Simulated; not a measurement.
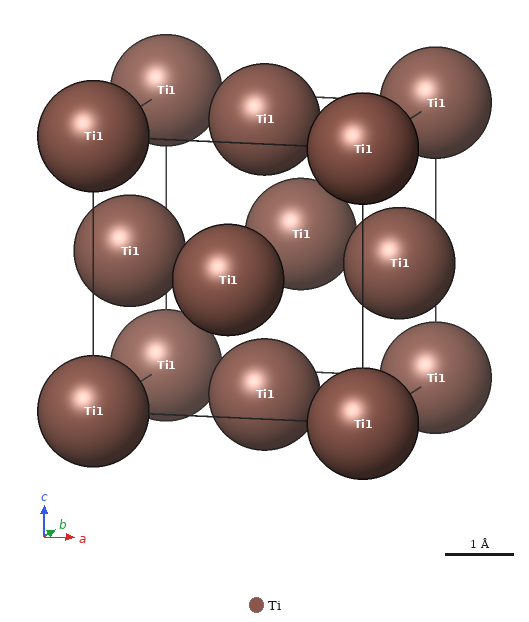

**Figure 1.** The input geometry (spheres-only view of the cell 4 times as large as that of the calculation, set on its symmetry axes, seen slightly off an axis; atoms are numbered from 1 in the order of the input).

## Band-structure calculation of Ti

The run: band-structure calculation of Ti (1 atom in the cell). Method and program: DFT r2SCAN, scalar-relativistic, plane waves, PAW, no spin polarisation.

The structure derives from an entry of the Crystallography Open Database. Figures and captions count atoms from 1; the log counts them from 0 in places.

## Input
```yaml
crystal:
  lattice:
    - [0.0, 2.0560175227, 2.0560175227]
    - [2.0560175227, 0.0, 2.0560175227]
    - [2.0560175227, 2.0560175227, 0.0]
  atoms:
    - { symbol: Ti, position: [0.0, 0.0, 0.0] }
basis:
  ecutwfc: 500
kpoints:
  mp_grid: { grid: [18, 18, 18] }
  band_path:
    path:
      - [[0.0, 0.0, 0.0], [0.5, 0.0, 0.5], [0.625, 0.25, 0.625]]
      - [[0.375, 0.375, 0.75], [0.0, 0.0, 0.0], [0.5, 0.5, 0.5], [0.5, 0.25, 0.75], [0.5, 0.0, 0.5]]
    npoints: 14
hamiltonian:
  xc: r2scan
scf:
  occupations: { method: gaussian, width: 0.1 }
  n_extra_bands: 6
output:
  forces: true
  stress: true
  eigenvalues: true
  populations: true
  dos: { projected: true, de: 0.02, nscf_kmesh: { grid: [27, 27, 27] } }
  bader: true
  write_density: true
  write_potential: true
  elf: true
  volumetric_format: npy
```

Command:
```bash
dft run input.yaml --threads 1 --pin off --max-ram 2560MiB --backend cpu --events-out ev --progress --plain --runs-dir out
```

## What the program printed
```
scf.n_extra_bands = 6 over 6 filled bands (N_el = 12.0): the run solves 12 bands
Engine: dft, x86_64-unknown-linux-gnu
Pseudopotentials: kind: paw
Pseudopotential: Ti, paw, valence charge 12, recommended cutoff 500 eV (meta_gga), Ti.paw
Functional definition: r2SCAN
  parameter k0 = 0.174
  parameter k1 = 0.065
  parameter a1 = 4.9479
  exchange = r2scan_x(k0 = k0, k1 = k1, a1 = a1)
  correlation = r2scan_c
Crystal: 1 atoms, lattice volume = 17.382 Å³
Basis set: ecut = 500 eV, 459 PW (Γ), exchange–correlation on 96×96×96 points (64 copies of the dense FFT grid, shifted against one another)
Bands: 12, of which v1, the nominal top of the filled ones, is band 6 counted from 1 (5 counted from 0)
Symmetry: 48 space group operations
Space group: Fm-3m (ITA 225), of the structure as read, at distance tolerance 2.6e-5 Å
k-points: 195 of 5832
Non-local potential: Ti, projectors of the file, l = 0: 3, l = 1: 2, l = 2: 3, l = 3: 1
PAW form: soft (Blöchl's): semilocal exchange-correlation on the pseudo side does not see the compensation charge
PAW frozen core: Ti, regenerated for the run's functional (the file was generated under x = pbe(κ = 0.804, μ = 0.2195149727645171), c = pbe(β = 0.06672455060314922))
PAW one-centre angular grid: Ti, 590 points (default); XC on 160 Gauss nodes
Initial density: superposition of atomic densities (neutral atoms: chi_scale 0, normalization atom), corrected by the library's trained network
Initial wavefunctions: pseudopotential atomic-orbital guess
Functional: x = r2scan, c = r2scan; τ floored in thin density (d = 2e-4 eV/Å³)
SCF iter   1: F=—  HF=-2504.285423 eV  |F-HF|=—  |Δ(HF+E_count)|=         —  Δρ=1.58e-2  dr2=4.06e-2  dr2_τ=8.01e-3  ethr=1.77e-3  ⟨swp⟩=4.8  Hψ=11998  notcnv=0
preconditioner: auto → none  [metal: Δε(μ)=0.027 eV  Ē_g=7.758 eV  σ=0.100 eV  W_gap=0.15  n_scr=0 (ndim 8)  ℏωp=17.8 eV  f_vac=0.000  D(μ)=1.41/eV (n_scr^D=14)]
SCF iter   2: F=—  HF=-2504.302761 eV  |F-HF|=—  |Δ(HF+E_count)|=   1.73e-2  Δρ=5.08e-3  dr2=2.99e-3  dr2_τ=9.14e-4  ethr=3.39e-4  ⟨swp⟩=2.9  Hψ=5723  notcnv=0  defer=304
SCF iter   3: F=—  HF=-2504.302165 eV  |F-HF|=—  |Δ(HF+E_count)|=   5.96e-4  Δρ=1.74e-3  dr2=1.72e-4  dr2_τ=7.21e-5  ethr=2.49e-5  ⟨swp⟩=3.0  Hψ=3994  notcnv=0  defer=304
SCF iter   4: F=—  HF=-2504.302607 eV  |F-HF|=—  |Δ(HF+E_count)|=   4.42e-4  Δρ=1.51e-4  dr2=2.13e-6  dr2_τ=4.75e-7  ethr=1.43e-6  ⟨swp⟩=2.0  Hψ=3156  notcnv=0  defer=304
SCF iter   5: F=—  HF=-2504.302612 eV  |F-HF|=—  |Δ(HF+E_count)|=   4.71e-6  Δρ=2.98e-5  dr2=7.46e-8  dr2_τ=9.28e-9  ethr=1.78e-8  ⟨swp⟩=2.7  Hψ=3134  notcnv=0  defer=304
SCF iter   6: F=-2504.302612 eV  HF=-2504.302612 eV  |F-HF|=5.23e-9  |Δ(HF+E_count)|=   1.45e-7  Δρ=4.49e-6  dr2=2.38e-9  dr2_τ=5.75e-10  ethr=6.22e-10  ⟨swp⟩=8.2  Hψ=13059  notcnv=0
SCF 1 converged in 6 iterations: F = -2504.302612 eV  dr2 = 2.38e-9
  greatest PAW one-centre occupation: 1.000 electrons in one spin orbital (limit 2), on the Ti atom at site 0 (counted from 0), in its partial waves of l = 1
NSCF: frozen V_eff on 86 k-points
NSCF: frozen V_eff on 560 k-points
SCF converged after 6 iterations
Free energy (F): -2504.302612 eV
Harris-Foulkes:  -2504.302612 eV  (|F-HF|=5.23e-9)
Internal energy: -2504.295200 eV  (E = F + TS)
E sigma→0 (E₀):  -2504.298906 eV
Entropy (-TS):   -0.007412 eV (-7.412 meV/atom)
Fermi energy:    13.230410 eV
--- Per-component energies (eV) ---
  E_band       = -170.722341
  E_kinetic    = 272.410810
  E_local      = -809.702896  (includes V_loc(G=0)·N_el)
  E_nonlocal   = 7.299260
  E_hartree    = 331.418881
  E_xc         = -92.778580
  E_vxc        = -132.653068  (∫ρ·V_xc dr)
  E_paw        = -1056.700140  (= ΣΔE_a)
  E_vpaw       = -180.061796  (= ΣTr[D̂ρ^β])
  E_aug_tail   = 0.000090  (compensation charges beyond the density's cutoff)
  E_vtau       = 9.149136  (kinetic-family band-sum trace: ∫τ·v_τ [+ j·A + Jᵃ·Aᵃ] dr)
  E_ewald      = -1155.989167
  E_core_change = -0.253457  (= ΣΔE_core)
  E_smearing   = -0.007412  (= −TS)
  E_closure    = 0.000000  (closes the sum)
  Σ components = -2504.302612   (vs F -2504.302612, Δ=0.00e0)
--- Forces (eV/Å), atoms counted from 1 ---
  atom   1  Ti    -0.00000000     0.00000000    -0.00000000
  max |Σ_I F_I| component: 5.96e-32 eV/Å
--- Stress (GPa, compression-positive) ---
       -0.119290      -0.000000       0.000000
       -0.000000      -0.119290       0.000000
       -0.000000       0.000000      -0.119290
  P = ⅓ Tr σ = -0.1193 GPa (-1.193 kbar)
--- Band table (eV; the first three rows and the last of 195) ---
  k-point 0: bands = ["-45.8400", "-20.6333", "-20.6333", "-20.6333", "6.7376", "14.2264", "14.2264", "14.2264", "16.0267", "16.0267", "29.0271", "33.9105"]
  k-point 1: bands = ["-45.8362", "-20.6549", "-20.6359", "-20.6359", "6.8423", "14.1583", "14.2641", "14.2641", "16.0013", "16.0013", "29.1103", "33.0159"]
  k-point 2: bands = ["-45.8252", "-20.7172", "-20.6436", "-20.6436", "7.1497", "13.9718", "14.3630", "14.3630", "15.9429", "15.9429", "29.2498", "31.4518"]
  k-point 194: bands = ["-45.6707", "-21.1149", "-21.0445", "-20.8848", "11.6296", "12.5342", "13.1231", "15.6711", "17.2877", "21.3444", "22.5103", "24.0545"]
--- Löwdin populations: 1 site ---
  site symbol       q [e]
     0     Ti     11.8344
  spilling = 0.013797 (of n_electrons = 12.000000)
--- Bader charges: 1 site ---
  site symbol  charge [e]  shift [e] shared [e]
     0     Ti      0.0395     0.0000     0.0000
  maxima off the nuclei: 3, with 0.0395 electrons
  on the straight line to a nucleus their density falls by 2.8e-4 to 3.5e-4 of itself; PAW files or a low cutoff
  can make one that falls by little (a run on other files and one at a higher cutoff tell): if they did, read the shared
  charge, to which what the maxima have on the atom's side is counted
  estimated error of the sums over rays = 2.8e-4 e
```

## File bader_charges.tsv
```
# site	symbol	x_ang	y_ang	z_ang	partial_charge_e	electrons	volume_ang3	relative_density_drop	shared_charge_e	partial_wave_shift_e
# quadrature_error_electrons = 2.8e-4
0	Ti	0.0000	0.0000	0.0000	0.03948	21.96052	17.18	-	0.00000	0.00000
-	-	1.0280	-1.0280	-1.0280	-0.01654	0.01654	0.08	3.49e-4	-	-
-	-	-1.0280	-1.0280	-1.0280	-0.01655	0.01655	0.08	3.49e-4	-	-
-	-	0.0000	0.0000	-2.0560	-0.00640	0.00640	0.04	2.77e-4	-	-
```

## File populations.tsv
```
# site	symbol	l	j	q
# orbitals = lowdin
# n_electrons = 12.000000
# spilling = 0.013797
0	Ti	0_3S	-	1.925403
0	Ti	0_4S	-	0.939686
0	Ti	1_3P	-	5.988991
0	Ti	2_3D	-	2.980359
```

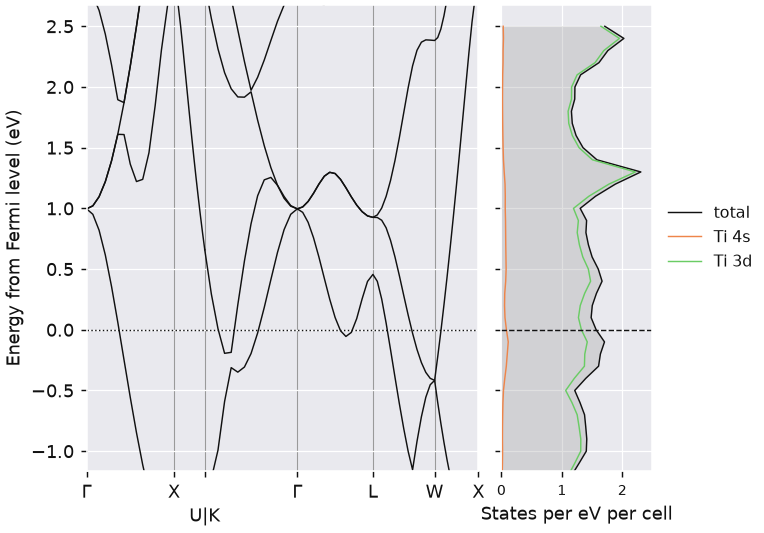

**Figure 2.** Band structure along Γ–X–U|K–Γ–L–W–X and density of states (projected on Löwdin-orthogonalised atomic shells), with energies from the Fermi level. Bands cross the Fermi level: a metal at this level of theory.

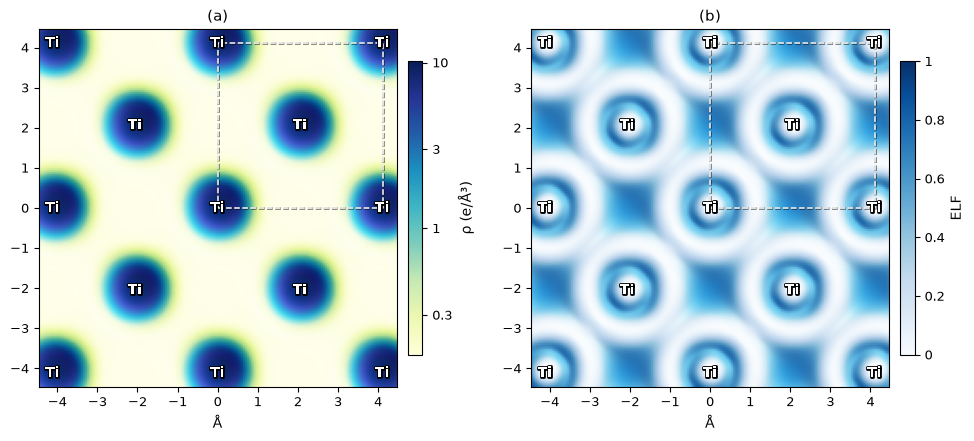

**Figure 3.** (a) valence electron density; (b) ELF on the (001) plane of the conventional cell. The plane passes through Ti nuclei. Ti–Ti (2.91 Å): ρ is about 0.19 e/Å³ halfway; the ELF is about 0.25 at the midpoint (no localised pair between them). Away from the nuclei the density in this plane falls to 0.17 e/Å³ at its lowest.  The strong features right at Ti lie inside the PAW spheres (semicore, d or f shells) and say nothing about bonding. The plotted fields are those of the smooth pseudo-waves, so they aren't physical inside the PAW spheres.

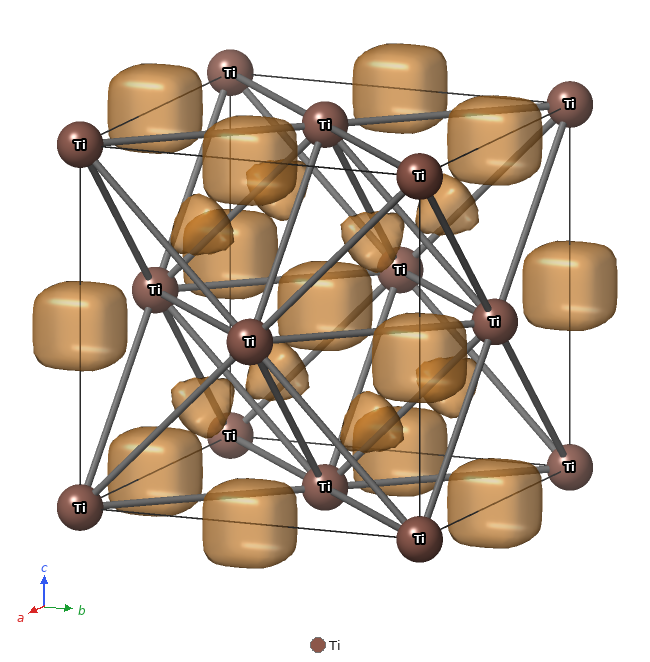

**Figure 4.** Isosurface of the ELF at 0.6 (orange), seen slightly off an axis. Only the valence region is drawn (cores and ρ < 0.01 e/Å³ removed). Sticks mark near contacts. The outline is the cell set on symmetry axes. Profiles from the grid: Ti–Ti (2.91 Å): the ELF is about 0.25 at the midpoint; no shared electron pair.

## Key numbers

- outcome: converged
- space group (tolerance 0.01 Å): Fm-3m (225)
- electrons treated: 12
- free energy: −2504.3026 eV
- Fermi energy: 13.230 eV
- gap on the k-point mesh: none (metallic)
- pressure: −0.12 GPa
- largest force (length of the vector): under 0.001 eV/Å
- hardware: 1 thread of Intel Xeon (Sapphire Rapids), 64 GiB of memory available, shared host
- wall time: 16 s
- peak memory: 0.46 GiB
